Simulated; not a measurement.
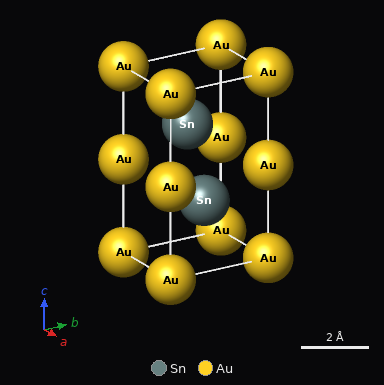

Shown here is a spheres-only view of the crystal, taken slightly off an axis. The parallelepiped is the conventional unit cell. Cell: a = 4.41 Å, b = 4.41 Å, c = 5.67 Å, α = 90.00°, β = 90.00°, γ = 120.00°.

The model was built from a structure as deposited in the Crystallography Open Database. Earlier steps of the study may have refined or changed the cell and positions. The program was used for an electronic-structure calculation on it.

Q: What is this?

A: The material is SnAu. The lattice is primitive hexagonal and the space group P6_3/mmc (No. 194). The arrangement is known as nickel arsenide (NiAs) type. In the cell are 2 Sn, 2 Au, which makes 2 formula units. Sn is surrounded by six Au at about 2.9 Å. Au bonds to six Sn and two Au in a distorted cubic arrangement (about 2.9 Å to Sn, 2.8 Å to Au).

The numbers come from DFT LDA, scalar-relativistic, plane waves, PAW, using a 420 eV plane-wave basis, a 12×12×8 mesh of k-points, Gaussian smearing of 0.1 eV, no spin polarisation.

Q: What is the electronic character?

A: A metal: bands cross the Fermi level.

Q: What charge does Bader's analysis assign to each element?

A: Sn +0.65 e; Au -0.65 e.

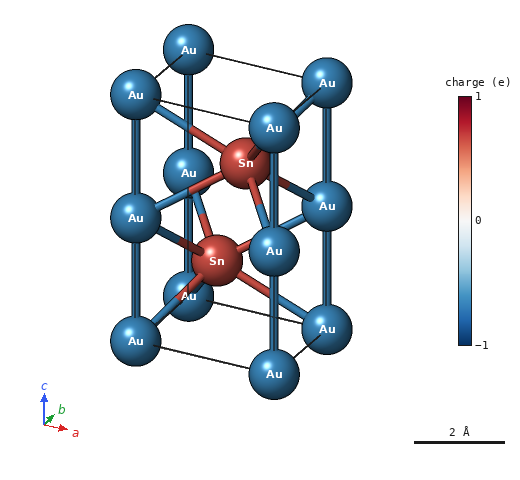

The atoms coloured by those charges. The run's cell of 4 atoms is drawn.

Q: Do the forces and the stress vanish for this geometry?

A: No. All forces vanish to within 0.01 eV/Å. The pressure is -6.7 GPa, so the cell would contract.

The LDA single point behind this (4 atoms in its input) took 1.7 min (wall time) on one thread of AMD EPYC 7R43 (Zen 3), with a peak memory of 0.86 GiB. Command: `dft run input.yaml --threads 1 --pin off --max-ram 2560MiB --backend cpu --events-out ev --progress --plain --runs-dir out`. The host was shared with other jobs. The program was a development build.
